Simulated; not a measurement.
# Run report: ZnSi₃₁ (charge −1), single-point calculation (part 2 of 2)

ZnSi₃₁ (defect cell, 32 atoms in the cell, total charge −1); DFT, r2SCAN, plane waves, PAW, spin-polarised; cutoff 500 eV, 2×2×2 k-mesh, cold smearing of 0.005 eV, collinear spins. The structure derives from a Materials Project entry.

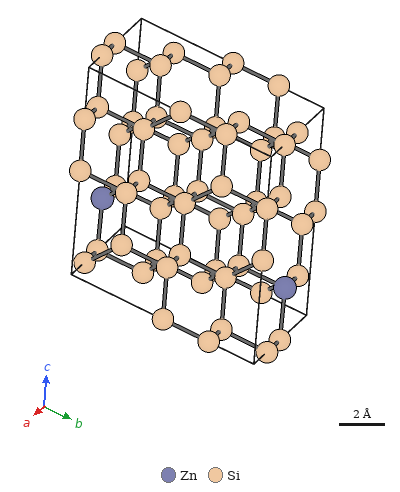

*The structure as given in the input (ball-and-stick view of the cell of the calculation, seen slightly off an axis).*

```
this state was not tested for a lower state beside it, because cold or Methfessel-Paxton smearing, or corrected tetrahedra, fill the levels in a way that the test cannot read (fill_not_monotonic; see scf.lower_state_search)
SCF converged after 18 iterations
Magnetization: 0.5000 μB (68.7500 up, 68.2500 down)
Absolute magnetization: 0.5574 μB (∫|ρ↑−ρ↓|, with the PAW one-centre terms)
Spin contamination: 0.0009 ħ² per cell (⟨S²⟩ above its minimum at these occupations)
Per-site moments (μB) at R_I (Å): [(0.02697397765814974, 0.9718332322361599), (0.004524808418865469, 0.9686988875103046), (0.004177960079873407, 0.9700763952186414), (0.005082307148856871, 0.9655922611864659), (0.005107008043185342, 0.9668185210861152), (0.0007980926239231126, 0.9701050253495233), (0.0057524912780209415, 0.9656881323927771), (0.005825658875938866, 0.9693887761108948), (0.006306547494992398, 0.9671988067803715), (0.003045846081391736, 0.9695536560033186), (0.003101101836268884, 0.9696702489045445), (0.004285343420425599, 0.9676395063925242), (0.003860905709010111, 0.967517745772114), (0.0063575880232854855, 0.9667830939075461), (0.00527188157190545, 0.9669299258796876), (0.0005005227044425121, 0.9707372043591006), (0.03288643410477061, 0.9667830939075461), (0.0018326271109580668, 0.9715803231959967), (0.0023695820461363515, 0.970507078173898), (0.005713474640466775, 0.970088170476368), (0.0062902120090070745, 0.9695262368857442), (0.0037714907796564173, 0.9700763952186414), (0.01876796157341173, 0.9656881323927771), (0.0046482839162860536, 0.9694625029873857), (0.03460644032407651, 0.9671988067803715), (0.005017348537877521, 0.9705270200670837), (0.005826842769167756, 0.9695083738513288), (0.0009266263036921306, 0.9715225608963461), (0.011388550376896046, 0.9655922611864659), (0.005625447292752421, 0.9696774259394366), (0.0063875449107436465, 0.9693887761108948), (0.0034393068451291685, 0.9696428648620219)]
Free energy (F): -23128.530087 eV
Harris-Foulkes:  -23128.530087 eV  (|F-HF|=1.75e-10)
Internal energy: -23128.530087 eV  (E = F + TS)
E sigma→0 (E₀):  -23128.530087 eV
Fermi energy:    5.995271 eV
Step filling:    the computed levels leave a gap of 0.0578 eV = 11.6 smearing widths at the electron count; against every level under it full and every level over it empty, smearing changes F+E_penalty+E_count by +1.84e-18 meV and its σ→0 estimate by -7.21e-16 meV
--- Per-component energies (eV) ---
  E_band       = 102.896542
  E_kinetic    = 1394.914493
  E_local      = -3281.775461  (includes V_loc(G=0)·N_el)
  E_nonlocal   = 1389.463964
  E_hartree    = 1310.598834
  E_xc         = -1731.287313
  E_vxc        = -1611.054118  (∫ρ·V_xc dr)
  E_paw        = -17947.089978  (= ΣΔE_a)
  E_vpaw       = -474.298879  (= ΣTr[D̂ρ^β])
  E_aug_tail   = 0.000084  (compensation charges beyond the density's cutoff)
  E_vtau       = 64.448263  (kinetic-family band-sum trace: ∫τ·v_τ [+ j·A + Jᵃ·Aᵃ] dr)
  E_ewald      = -4260.802668
  E_core_change = -2.552041  (= ΣΔE_core)
  E_smearing   = 0.000000  (= −TS)
  E_closure    = 0.000000  (closes the sum)
  E_deformation_potential = -12.454417  (in the stress; not in F)
  Σ components = -23128.530087   (vs F -23128.530087, Δ=0.00e0)
--- Forces (eV/Å), atoms counted from 1 ---
  atom   1  Zn    -0.00184153     0.01524303    -0.00810856
  atom   2  Si     0.01045515     0.00686598    -0.00159426
  atom   3  Si    -0.00067162    -0.00055893     0.00149018
  atom   4  Si     0.00348680     0.00010366    -0.01142003
  atom   5  Si     0.00331649     0.00052390    -0.00493112
  atom   6  Si     0.00476186     0.00622562     0.00086180
  atom   7  Si    -0.00365245     0.00022326     0.00374765
  atom   8  Si     0.00127183    -0.00286321    -0.00465497
  atom   9  Si    -0.00844308     0.00034002    -0.00193413
  atom  10  Si    -0.01202513     0.00140945    -0.00288760
  atom  11  Si     0.00033947     0.00529947     0.00229171
  atom  12  Si    -0.00486696     0.00464831    -0.01193588
  atom  13  Si    -0.00849825    -0.00189796     0.00198915
  atom  14  Si     0.00402347     0.00402761    -0.00353033
  atom  15  Si     0.00357906     0.00417547     0.00440348
  atom  16  Si    -0.00197082     0.00766412    -0.00357220
  atom  17  Si     0.01005542    -0.00463144    -0.00377415
  atom  18  Si     0.00034237    -0.00674190    -0.00032180
  atom  19  Si     0.00516673     0.00142016     0.00014193
  atom  20  Si    -0.00482680    -0.00762768     0.00418228
  atom  21  Si     0.00258179    -0.00235783     0.00229763
  atom  22  Si    -0.00492352     0.00025615     0.00177403
  atom  23  Si    -0.00620649    -0.01023219    -0.00106135
  atom  24  Si    -0.00266219    -0.00173332     0.00466298
  atom  25  Si    -0.00496085    -0.00771167     0.01658078
  atom  26  Si     0.00589069    -0.00383464    -0.00205004
  atom  27  Si     0.00637165     0.00137975     0.00261191
  atom  28  Si    -0.00052157    -0.00556930    -0.00070599
  atom  29  Si     0.00611470    -0.00652108     0.00970218
  atom  30  Si    -0.00248754     0.00081121     0.00048519
  atom  31  Si     0.00129228     0.00164084     0.00371114
  atom  32  Si    -0.00049871     0.00002297     0.00155492
  max |Σ_I F_I| component: 7.74e-6 eV/Å
--- Band table (eV; the first three rows and the last of 8) ---
  k-point 0 ↑: bands = ["-5.6273", "-5.6242", "-5.6235", "-5.3285", "-3.6447", "-3.6403", "-3.6393", "-3.6247", "-3.6242", "-3.6228", "-3.6200", "-3.6176", "-3.5242", "-3.5184", "-3.5148", "-2.4831", "-1.1057", "-1.1018", "-1.0967", "-0.8436", "-0.8434", "-0.6143", "-0.6134", "-0.6111", "-0.5971", "-0.5949", "-0.5931", "-0.5772", "-0.5687", "-0.1740", "-0.1712", "-0.1643", "0.6140", "2.0471", "2.0514", "2.0537", "2.1302", "2.3496", "2.3503", "2.3534", "2.4182", "2.4233", "2.4239", "2.4597", "2.4618", "2.6719", "2.6734", "2.6794", "2.8617", "3.6932", "3.6974", "3.6980", "3.7015", "3.7190", "3.7282", "3.7504", "3.7511", "3.7551", "4.2963", "4.3015", "4.3141", "5.2207", "5.2232", "5.2308", "5.2365", "5.2418", "5.9566", "5.9629", "6.0207", "7.7400", "7.7452", "7.7485", "7.7938", "7.7991", "7.8001", "7.9736", "7.9756", "7.9827", "8.0012", "8.0144", "8.0299", "8.5038", "8.5068", "8.5156", "8.8934", "9.7512", "9.7591", "9.7617", "9.8407", "9.8431", "10.0743", "10.0765", "10.0872", "10.8279", "10.8331", "10.8344", "10.9539", "10.9732", "10.9739", "10.9756", "10.9858"]
  k-point 1 ↑: bands = ["-6.1130", "-5.0984", "-5.0405", "-5.0392", "-4.8503", "-4.1732", "-4.1569", "-4.1554", "-4.0371", "-3.7285", "-3.2230", "-3.1794", "-3.1780", "-2.7559", "-2.0288", "-2.0198", "-2.0164", "-1.6295", "-1.0385", "-1.0339", "-1.0284", "-0.8874", "-0.8119", "-0.7228", "-0.7211", "-0.7143", "-0.6380", "-0.5223", "-0.3600", "-0.3581", "0.1709", "0.4986", "1.5920", "1.6564", "1.6585", "1.6616", "1.7589", "1.8095", "1.8116", "2.2232", "2.5230", "2.5623", "2.5632", "2.6120", "3.2225", "3.2395", "3.2404", "3.2938", "3.3300", "3.3382", "3.3390", "3.4573", "3.4588", "3.4597", "3.5817", "3.8106", "3.8138", "4.0392", "4.5404", "4.5899", "4.5914", "4.6665", "4.7166", "4.7550", "5.0001", "5.0027", "5.4694", "5.7525", "5.7670", "6.9671", "7.9007", "8.2899", "8.3018", "8.3337", "8.3356", "8.4067", "8.6827", "8.6831", "8.7185", "8.7680", "8.8891", "8.8913", "8.9153", "9.1610", "9.2658", "9.3114", "9.3128", "9.3523", "9.9988", "9.9993", "10.0022", "10.0702", "10.0715", "10.1184", "10.1677", "10.2106", "10.2205", "10.2215", "10.3302", "10.4972", "10.4978"]
  k-point 2 ↑: bands = ["-6.1129", "-5.1025", "-5.0402", "-5.0367", "-4.8478", "-4.1691", "-4.1614", "-4.1549", "-4.0404", "-3.7267", "-3.2268", "-3.1790", "-3.1762", "-2.7517", "-2.0305", "-2.0204", "-2.0174", "-1.6304", "-1.0389", "-1.0343", "-1.0286", "-0.8881", "-0.8114", "-0.7262", "-0.7187", "-0.7156", "-0.6342", "-0.5229", "-0.3606", "-0.3517", "0.1708", "0.4967", "1.5891", "1.6505", "1.6594", "1.6609", "1.7587", "1.8042", "1.8147", "2.2295", "2.5220", "2.5634", "2.5655", "2.6147", "3.2207", "3.2373", "3.2380", "3.2945", "3.3265", "3.3331", "3.3380", "3.4602", "3.4632", "3.4645", "3.5827", "3.8075", "3.8193", "4.0443", "4.5395", "4.5901", "4.5918", "4.6711", "4.7148", "4.7513", "4.9939", "5.0048", "5.4390", "5.7543", "5.7979", "6.9612", "7.8962", "8.2866", "8.3063", "8.3342", "8.3406", "8.4094", "8.6781", "8.6797", "8.7205", "8.7677", "8.8886", "8.8966", "8.9084", "9.1514", "9.2704", "9.3107", "9.3161", "9.3466", "9.9995", "10.0062", "10.0103", "10.0733", "10.0773", "10.1286", "10.1728", "10.2063", "10.2210", "10.2230", "10.3351", "10.5013", "10.5037"]
  k-point 3 ↓: bands = ["-6.0992", "-5.0917", "-5.0287", "-5.0188", "-4.8309", "-4.1536", "-4.1457", "-4.1390", "-4.0258", "-3.6968", "-3.2149", "-3.1669", "-3.1544", "-2.7179", "-2.0159", "-2.0002", "-1.9899", "-1.5987", "-1.0151", "-1.0002", "-0.9998", "-0.8762", "-0.7942", "-0.7129", "-0.7064", "-0.7044", "-0.6226", "-0.5079", "-0.3409", "-0.3283", "0.1988", "0.5473", "1.5993", "1.6645", "1.6655", "1.6755", "1.7759", "1.8217", "1.8311", "2.2857", "2.5357", "2.5770", "2.5810", "2.6327", "3.2273", "3.2445", "3.2472", "3.3114", "3.3374", "3.3448", "3.3507", "3.4758", "3.4791", "3.4815", "3.6031", "3.8386", "3.8493", "4.0843", "4.5491", "4.6005", "4.6122", "4.6922", "4.7278", "4.7691", "5.0108", "5.0211", "5.5296", "5.8434", "5.8749", "6.9739", "7.9080", "8.2986", "8.3173", "8.3468", "8.3539", "8.4263", "8.6900", "8.7020", "8.7291", "8.7845", "8.9032", "8.9106", "8.9186", "9.1664", "9.2789", "9.3212", "9.3321", "9.3654", "10.0116", "10.0216", "10.0236", "10.0860", "10.0959", "10.1464", "10.1827", "10.2177", "10.2254", "10.2444", "10.3413", "10.5107", "10.5229"]
```

The run behind this (32 atoms in its input) took 49 s on 8 threads of Arm Neoverse V1, with a peak memory of 3.8 GiB. Command: `dft run input.yaml --threads 8 --pin off --max-ram 20480MiB --backend cpu --events-out ev --progress --plain --runs-dir out`. The host was shared, so the time is rough. The program was a development build.
